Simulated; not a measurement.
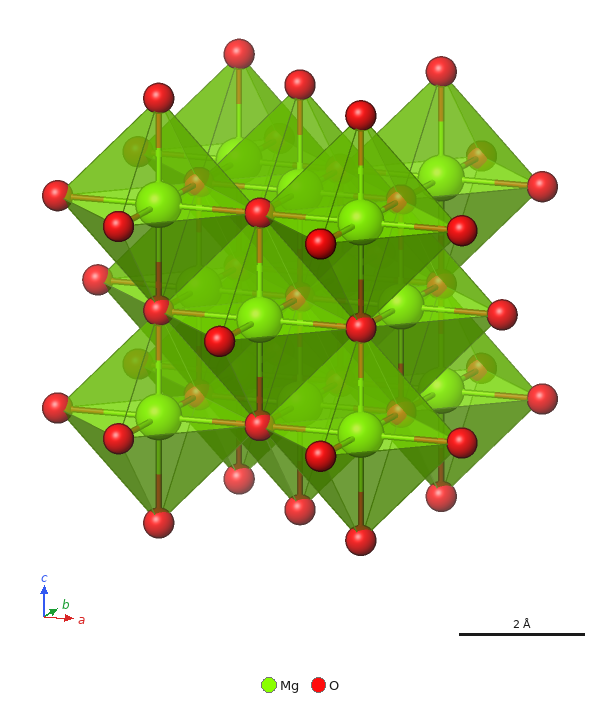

The starting structure (polyhedral view of the cell 4 times as large as that of the calculation, set on its symmetry axes, seen slightly off an axis; polyhedra are completed across the faces of the cell).

MgO: geometry relaxation

System: MgO (Fm-3m, 2 atoms in the cell).
Method: DFT r2SCAN, scalar-relativistic, plane waves, PAW, no spin polarisation.

The structure derives from an entry of the Crystallography Open Database.

## Log
```
Engine: dft, aarch64-unknown-linux-gnu
Pseudopotentials: kind: paw
Pseudopotential: Mg, paw, valence charge 10, recommended cutoff 500 eV (meta_gga), Mg.paw
Pseudopotential: O, paw, valence charge 6, recommended cutoff 500 eV (meta_gga), O.paw
Functional definition: r2SCAN
  parameter k0 = 0.174
  parameter k1 = 0.065
  parameter a1 = 4.9479
  exchange = r2scan_x(k0 = k0, k1 = k1, a1 = a1)
  correlation = r2scan_c
Crystal: 2 atoms, lattice volume = 10.713 Å³
Basis set: ecut = 500 eV, 283 PW (Γ), exchange–correlation on 80×80×80 points (64 copies of the dense FFT grid, shifted against one another)
Bands: 12, of which v1, the nominal top of the filled ones, is band 8 counted from 1 (7 counted from 0)
Symmetry: 48 space group operations
Space group: Fm-3m (ITA 225), of the structure as read, at distance tolerance 2.2e-5 Å
k-points: 72 of 1728
Non-local potential: Mg, projectors of the file, l = 0: 3, l = 1: 2, l = 2: 1
Non-local potential: O, projectors of the file, l = 0: 2, l = 1: 2, l = 2: 1
PAW form: soft (Blöchl's): semilocal exchange-correlation on the pseudo side does not see the compensation charge
PAW frozen core: Mg, regenerated for the run's functional (the file was generated under x = pbe(κ = 0.804, μ = 0.2195149727645171), c = pbe(β = 0.06672455060314922))
PAW frozen core: O, regenerated for the run's functional (the file was generated under x = pbe(κ = 0.804, μ = 0.2195149727645171), c = pbe(β = 0.06672455060314922))
PAW one-centre angular grid: Mg, 302 points (default); XC on 224 Gauss nodes
PAW one-centre angular grid: O, 302 points (default); XC on 160 Gauss nodes
Initial density: superposition of atomic densities (neutral atoms: chi_scale 0, normalization atom), corrected by the library's trained network
Initial wavefunctions: pseudopotential atomic-orbital guess
Functional: x = r2scan, c = r2scan; τ floored in thin density (d = 2e-4 eV/Å³)
SCF iter   1: F=—  HF=-2493.840517 eV  |F-HF|=—  |Δ(HF+E_count)|=         —  Δρ=2.79e-2  dr2=4.80e-2  dr2_τ=2.53e-1  ethr=1.77e-3  ⟨swp⟩=4.9  Hψ=4601  notcnv=0  defer=137
preconditioner: auto → none  [insulator: Δε(μ)=9.558 eV  Ē_g=41.299 eV  n_scr=0 (ndim 8)  ℏωp=42.4 eV  f_vac=0.000  ε∞_Penn≈2.1]
SCF iter   2: F=—  HF=-2493.997359 eV  |F-HF|=—  |Δ(HF+E_count)|=   1.57e-1  Δρ=9.95e-3  dr2=7.02e-3  dr2_τ=1.53e-3  ethr=3.00e-4  ⟨swp⟩=2.1  Hψ=2101  notcnv=0  defer=138
SCF iter   3: F=—  HF=-2493.996517 eV  |F-HF|=—  |Δ(HF+E_count)|=   8.42e-4  Δρ=4.20e-3  dr2=9.15e-4  dr2_τ=1.18e-4  ethr=4.39e-5  ⟨swp⟩=2.3  Hψ=1219  notcnv=0  defer=142
SCF iter   4: F=—  HF=-2493.996844 eV  |F-HF|=—  |Δ(HF+E_count)|=   3.26e-4  Δρ=6.38e-4  dr2=1.62e-5  dr2_τ=3.41e-6  ethr=5.72e-6  ⟨swp⟩=2.4  Hψ=1369  notcnv=0  defer=142
SCF iter   5: F=—  HF=-2493.996857 eV  |F-HF|=—  |Δ(HF+E_count)|=   1.34e-5  Δρ=5.10e-5  dr2=8.55e-8  dr2_τ=1.75e-8  ethr=1.01e-7  ⟨swp⟩=2.3  Hψ=1215  notcnv=0  defer=36
SCF iter   6: F=-2493.996857 eV  HF=-2493.996857 eV  |F-HF|=8.16e-10  |Δ(HF+E_count)|=   2.18e-7  Δρ=6.22e-6  dr2=1.17e-9  dr2_τ=3.90e-10  ethr=5.34e-10  ⟨swp⟩=7.6  Hψ=6015  notcnv=0
SCF 1 converged in 6 iterations: F = -2493.996857 eV  dr2 = 1.17e-9
  greatest PAW one-centre occupation: 1.000 electrons in one spin orbital (limit 2), on the Mg atom at site 0 (counted from 0), in its partial waves of l = 1
relax step   1: F+E_penalty+E_count = -2493.99685732 eV  Δ(F+E_penalty+E_count) = +0.000e0 eV  max|allowed force component| = 1.010e-29 eV/Å  Δτ_max = 0.0000 Å  P = +282.764 GPa  Ω = 10.713 Å³  (6 SCF iters, dr2 threshold 1.00e-7 eV, accepted)
Crystal: 2 atoms, lattice volume = 10.728 Å³
Initial density: handed on by an earlier stage of this run
Initial wavefunctions: those handed on with the density
iter 1 solved again at ethr=9.00e-8 eV; its pass at ethr=3.10e-3 eV (dr2=1.44e-5 eV) is discarded
SCF iter   1: F=—  HF=-2494.021772 eV  |F-HF|=—  |Δ(HF+E_count)|=         —  Δρ=4.21e-4  dr2=1.34e-5  dr2_τ=2.07e-5  ethr=9.00e-8  ⟨swp⟩=1.9  Hψ=4943  notcnv=0
preconditioner: auto → none  [insulator: Δε(μ)=10.048 eV  Ē_g=41.114 eV  n_scr=0 (ndim 8)  ℏωp=42.4 eV  f_vac=0.000  ε∞_Penn≈2.1]
SCF iter   2: F=—  HF=-2494.021780 eV  |F-HF|=—  |Δ(HF+E_count)|=   7.85e-6  Δρ=7.05e-5  dr2=1.80e-7  dr2_τ=2.92e-7  ethr=1.25e-9  ⟨swp⟩=8.1  Hψ=6834  notcnv=0
SCF iter   3: F=-2494.021780 eV  HF=-2494.021780 eV  |F-HF|=2.33e-8  |Δ(HF+E_count)|=   8.54e-8  Δρ=3.07e-5  dr2=3.82e-8  dr2_τ=7.95e-9  ethr=1.13e-9  ⟨swp⟩=8.2  Hψ=5745  notcnv=0
SCF 2 converged in 3 iterations: F = -2494.021780 eV  dr2 = 3.82e-8
relax step   2: F+E_penalty+E_count = -2494.02178016 eV  Δ(F+E_penalty+E_count) = -2.492e-2 eV  max|allowed force component| = 4.825e-29 eV/Å  Δτ_max = 0.0000 Å  P = +281.334 GPa  Ω = 10.728 Å³  energy of the carried Pulay correction = -2.383e-5 eV  (3 SCF iters, dr2 threshold 2.00e-7 eV, accepted)
Crystal: 2 atoms, lattice volume = 10.741 Å³
iter 1 solved again at ethr=8.38e-8 eV; its pass at ethr=3.10e-3 eV (dr2=1.34e-5 eV) is discarded
SCF iter   1: F=—  HF=-2494.044967 eV  |F-HF|=—  |Δ(HF+E_count)|=         —  Δρ=4.00e-4  dr2=1.25e-5  dr2_τ=1.84e-5  ethr=8.38e-8  ⟨swp⟩=1.8  Hψ=4903  notcnv=0
preconditioner: auto → none  [insulator: Δε(μ)=10.050 eV  Ē_g=41.097 eV  n_scr=0 (ndim 8)  ℏωp=42.4 eV  f_vac=0.000  ε∞_Penn≈2.1]
SCF iter   2: F=—  HF=-2494.044974 eV  |F-HF|=—  |Δ(HF+E_count)|=   6.78e-6  Δρ=8.08e-5  dr2=2.31e-7  dr2_τ=2.85e-7  ethr=7.81e-8  ⟨swp⟩=2.0  Hψ=1150  notcnv=0
SCF iter   3: F=-2494.044974 eV  HF=-2494.044974 eV  |F-HF|=2.15e-8  |Δ(HF+E_count)|=   1.06e-7  Δρ=3.28e-5  dr2=4.51e-8  dr2_τ=1.04e-8  ethr=1.25e-9  ⟨swp⟩=9.4  Hψ=6289  notcnv=0
SCF 3 converged in 3 iterations: F = -2494.044974 eV  dr2 = 4.51e-8
relax step   3: F+E_penalty+E_count = -2494.04497407 eV  Δ(F+E_penalty+E_count) = -2.319e-2 eV  max|allowed force component| = 6.598e-30 eV/Å  Δτ_max = 0.0000 Å  P = +279.999 GPa  Ω = 10.741 Å³  energy of the carried Pulay correction = -4.608e-5 eV  (3 SCF iters, dr2 threshold 2.00e-7 eV, accepted)
Initial wavefunctions: pseudopotential atomic-orbital guess (no wavefunctions were taken with the density)
iter 1 solved again at ethr=5.77e-8 eV; its pass at ethr=3.10e-3 eV (dr2=9.23e-6 eV) is discarded
SCF iter   1: F=—  HF=-2494.045008 eV  |F-HF|=—  |Δ(HF+E_count)|=         —  Δρ=1.67e-4  dr2=8.26e-8  dr2_τ=2.71e-8  ethr=5.77e-8  ⟨swp⟩=2.5  Hψ=6808  notcnv=0  defer=141
preconditioner: auto → none  [insulator: Δε(μ)=10.055 eV  Ē_g=41.098 eV  n_scr=0 (ndim 8)  ℏωp=42.4 eV  f_vac=0.000  ε∞_Penn≈2.1]
SCF iter   2: F=—  HF=-2494.045015 eV  |F-HF|=—  |Δ(HF+E_count)|=   6.86e-6  Δρ=8.37e-5  dr2=2.27e-8  dr2_τ=3.32e-7  ethr=5.16e-10  ⟨swp⟩=2.2  Hψ=1325  notcnv=0  defer=104
SCF iter   3: F=-2494.045017 eV  HF=-2494.045017 eV  |F-HF|=9.69e-11  |Δ(HF+E_count)|=   2.13e-6  Δρ=1.22e-6  dr2=6.53e-11  dr2_τ=3.08e-11  ethr=1.00e-12  ⟨swp⟩=7.2  Hψ=5625  notcnv=0
SCF 4 converged in 3 iterations: F = -2494.045017 eV  dr2 = 6.53e-11
relax step   4: F+E_penalty+E_count = -2494.04501714 eV  Δ(F+E_penalty+E_count) = -4.307e-5 eV  max|allowed force component| = 6.968e-30 eV/Å  Δτ_max = 0.0000 Å  P = +279.990 GPa  Ω = 10.741 Å³  stress off target by 9.87e-3 GPa  SCF on the basis re-selected at this cell (its energy is not comparable with the rows above)  (3 SCF iters)
```

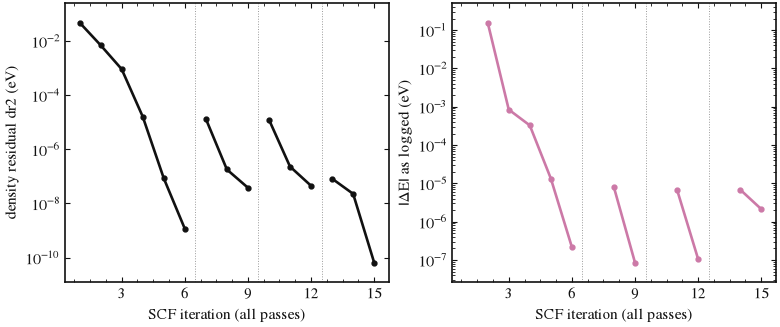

Convergence of the self-consistent field: density residual dr2 and size of the energy change against the SCF iteration. The dotted lines part the SCF passes of the relaxation: geometry steps, rejected trials and re-solves on a re-selected basis. The passes take 6, 3, 3 and 3 iterations.

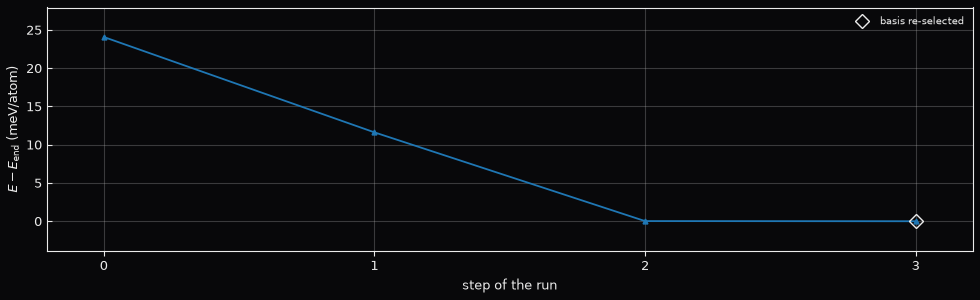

Progress of the relaxation, step by step (the first geometry is step 0 here and step 1 in the log). The energy falls by 24.1 meV per atom in 2 geometry steps. With the target pressure of 280 GPa, the enthalpy E + pV changes by −0.1 meV per atom. All forces vanish by symmetry, so only the cell relaxes. Pressure: 282.76 GPa at the start and 279.99 GPa at the end. The atoms keep their places relative to the cell (all moves are under 0.005 Å). Cell: a = b = c 3.499 → 3.502 Å (+0.1 %). Volume +0.3 %. The space group stays Fm-3m (No. 225). A last SCF at the same geometry on a re-selected plane-wave basis shifts the energy by next to nothing (0.0 meV per atom).

```
basis re-selected at this cell: Δ(F+E_penalty+E_count) = -4.307e-5 eV, ΔP = -0.009 GPa vs the last step (what re-selecting the basis moved, of the pressure what is left beyond the Pulay correction that the steps carried, after the strain that the cell walked since its last selection, with what the two solves' SCF thresholds leave and, on support functions, any second-order correction that the steps lacked; it is no measure of the basis error at this ecutwfc). This SCF's stress stands 9.87e-3 GPa from its target on what of the cell is left free (relax.cell.stress_tol is 1.40e-1 GPa) and its largest allowed force component is 6.97e-30 eV/Å (relax.f_tol is 2.00e-3 eV/Å): within both
SCF converged after 3 iterations
Free energy (F): -2494.045017 eV
Harris-Foulkes:  -2494.045017 eV  (|F-HF|=9.69e-11)
Internal energy: -2494.045017 eV  (E = F + TS)
E sigma→0 (E₀):  -2494.045017 eV
Fermi energy:    16.958548 eV
--- Per-component energies (eV) ---
  E_band       = -167.793505
  E_kinetic    = 279.448624
  E_local      = -1236.725730  (includes V_loc(G=0)·N_el)
  E_nonlocal   = 145.166357
  E_hartree    = 432.138057
  E_xc         = -109.728886
  E_vxc        = -157.716410  (∫ρ·V_xc dr)
  E_paw        = -453.667984  (= ΣΔE_a)
  E_vpaw       = -71.791047  (= ΣTr[D̂ρ^β])
  E_aug_tail   = 0.001283  (compensation charges beyond the density's cutoff)
  E_vtau       = 9.547278  (kinetic-family band-sum trace: ∫τ·v_τ [+ j·A + Jᵃ·Aᵃ] dr)
  E_ewald      = -1550.618589
  E_core_change = -0.058149  (= ΣΔE_core)
  E_smearing   = -0.000000  (= −TS)
  E_closure    = -0.000000  (closes the sum)
  Σ components = -2494.045017   (vs F -2494.045017, Δ=0.00e0)
--- Forces (eV/Å), atoms counted from 1 ---
  atom   1  Mg    -0.00000000     0.00000000     0.00000000
  atom   2  O      0.00000000     0.00000000     0.00000000
  max |Σ_I F_I| component: 1.34e-29 eV/Å
--- Stress (GPa, compression-positive) ---
      279.990133       0.000000      -0.000000
        0.000000     279.990133       0.000000
       -0.000000       0.000000     279.990133
  P = ⅓ Tr σ = 279.9901 GPa (2799.901 kbar)
--- Band table (eV; the first three rows and the last of 72) ---
  k-point 0: bands = ["-56.7923", "-21.6644", "-21.6644", "-21.6644", "-5.0525", "16.9585", "16.9585", "16.9585", "30.4132", "36.7558", "36.7558", "36.7558"]
  k-point 1: bands = ["-56.7851", "-21.7178", "-21.6671", "-21.6671", "-4.8604", "16.3702", "16.8306", "16.8306", "30.8065", "35.6760", "37.0995", "37.0995"]
  k-point 2: bands = ["-56.7656", "-21.8606", "-21.6746", "-21.6746", "-4.3149", "14.8720", "16.4941", "16.4941", "31.4218", "34.5707", "38.0341", "38.0341"]
  k-point 71: bands = ["-56.6506", "-22.0436", "-22.0436", "-21.9066", "-1.1958", "11.9301", "11.9301", "13.7895", "33.6446", "33.6446", "38.8173", "43.1258"]
--- Relaxed structure (3 steps of the walk, 3 accepted, 1 SCFs on fresh bases) ---
  F+E_penalty+E_count = -2494.04501714 eV   max|allowed force component| = 6.968e-30 eV/Å   (the final SCF, on the basis selected at the relaxed cell)
  cell:  # Å, volume = 10.7409 Å³
    - [3.248299670970939e-34, 1.7512019024766894, 1.7512019024766894]
    - [1.7512019024766894, 2.8024546180925743e-34, 1.7512019024766894]
    - [1.7512019024766894, 1.7512019024766894, -3.1846075205597454e-36]
  atoms:
    - { symbol: Mg, position: [8.957630790068422e-38, -6.270341553233646e-38, -2.0602550817017238e-37] }
    - { symbol: O, position: [0.5, 0.5, 0.5] }
```

## Trajectory as extended XYZ (Å, eV, eV/Å), 4 frames, from step=1 to step=4
```
2
Lattice="0.0000 1.7497 1.7497 1.7497 0.0000 1.7497 1.7497 1.7497 0.0000" Properties=species:S:1:pos:R:3:forces:R:3 step=1 energy=-2493.99686 pressure_GPa=282.76
Mg    0.0000    0.0000    0.0000    0.0000   0.0000   0.0000
O     1.7497    1.7497    1.7497    0.0000   0.0000   0.0000
2
Lattice="0.0000 1.7505 1.7505 1.7505 0.0000 1.7505 1.7505 1.7505 0.0000" Properties=species:S:1:pos:R:3:forces:R:3 step=2 energy=-2494.02178 pressure_GPa=281.33
Mg    0.0000    0.0000    0.0000    0.0000   0.0000   0.0000
O     1.7505    1.7505    1.7505    0.0000   0.0000   0.0000
2
Lattice="0.0000 1.7512 1.7512 1.7512 0.0000 1.7512 1.7512 1.7512 0.0000" Properties=species:S:1:pos:R:3:forces:R:3 step=3 energy=-2494.04497 pressure_GPa=280.00
Mg    0.0000    0.0000    0.0000    0.0000   0.0000   0.0000
O     1.7512    1.7512    1.7512    0.0000   0.0000   0.0000
2
Lattice="0.0000 1.7512 1.7512 1.7512 0.0000 1.7512 1.7512 1.7512 0.0000" Properties=species:S:1:pos:R:3:forces:R:3 step=4 energy=-2494.04502 pressure_GPa=279.99
Mg    0.0000    0.0000    0.0000    0.0000   0.0000   0.0000
O     1.7512    1.7512    1.7512    0.0000   0.0000   0.0000
```

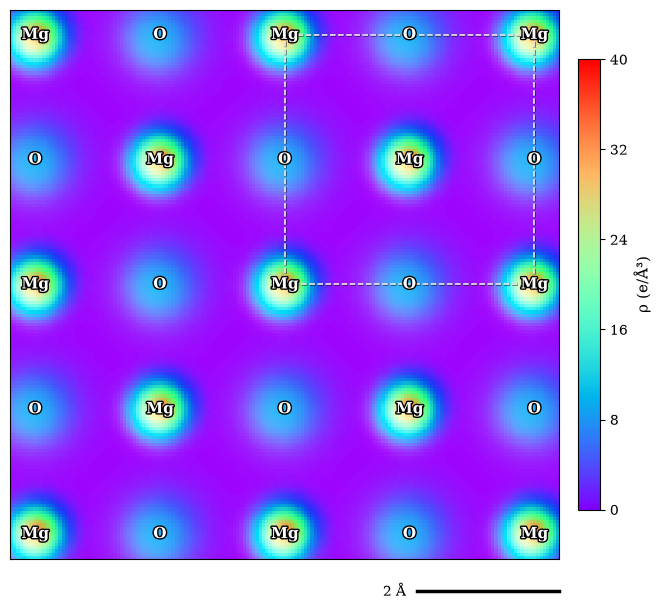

Valence charge density (pseudo) on the (001) plane of the conventional cell. The plane passes through Mg and O nuclei. Mg–O (1.75 Å): ρ at the midpoint is about 0.74 e/Å³. Away from the nuclei the density in this plane falls to 0.27 e/Å³ at its lowest. The fields are those of the smooth PAW valence density.

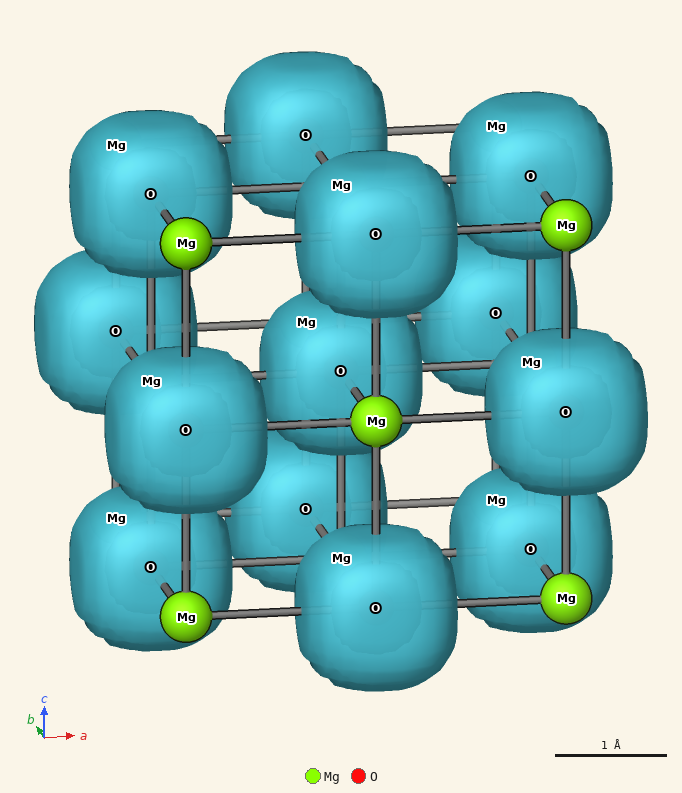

Isosurface of the electron localisation function at 0.75 (cyan), seen slightly off an axis. Core shells and regions of very low density are left out. Sticks mark near contacts. The outline is the cell set on symmetry axes. Values along some short contacts: Mg–O (1.75 Å): the ELF is about 0.35 at the midpoint.

The run was set up as follows.

## The input
```yaml
crystal:
  lattice:
    - [0.0, 1.7497102057, 1.7497102057]
    - [1.7497102057, 0.0, 1.7497102057]
    - [1.7497102057, 1.7497102057, 0.0]
  atoms:
    - { symbol: Mg, position: [0.0, 0.0, 0.0] }
    - { symbol: O, position: [0.5, 0.5, 0.5] }
basis:
  ecutwfc: 500
kpoints:
  mp_grid: { grid: [12, 12, 12] }
hamiltonian:
  xc: r2scan
scf:
  occupations: { method: fixed }
output:
  forces: true
  stress: true
  eigenvalues: true
  write_density: true
  write_potential: true
  elf: true
  volumetric_format: npy
relax:
  adjacent_minimum: "off"
  f_tol: 0.002
  max_steps: 60
  cell: { stress_tol: 0.14, p_target: 280.0 }
```

Run as:
```bash
dft run input.yaml --threads 1 --pin off --max-ram 2560MiB --backend cpu --events-out ev --progress --plain --runs-dir out
```

## Results in brief

| quantity | value |
| --- | --- |
| outcome | converged |
| space group (tolerance 0.01 Å) | Fm-3m (225) |
| electrons treated | 16 |
| free energy | −2494.0450 eV |
| Fermi energy | 16.959 eV |
| gap on the k-point mesh | 10.05 eV |
| pressure | 279.99 GPa |
| final volume | 10.74 Å³ |
| largest force (length of the vector) at the end | under 0.001 eV/Å |
| final cell | a = 2.477 Å, b = 2.477 Å, c = 2.477 Å, α = 60.00°, β = 60.00°, γ = 60.00° |
| hardware | 1 thread of Arm Neoverse V1, 24 GiB of memory available, shared host |
| wall time | 7.3 s |
| peak memory | 0.3 GiB |

## Notes

The cell was relaxed to the target pressure of the input; what is minimised is then the enthalpy E + pV.
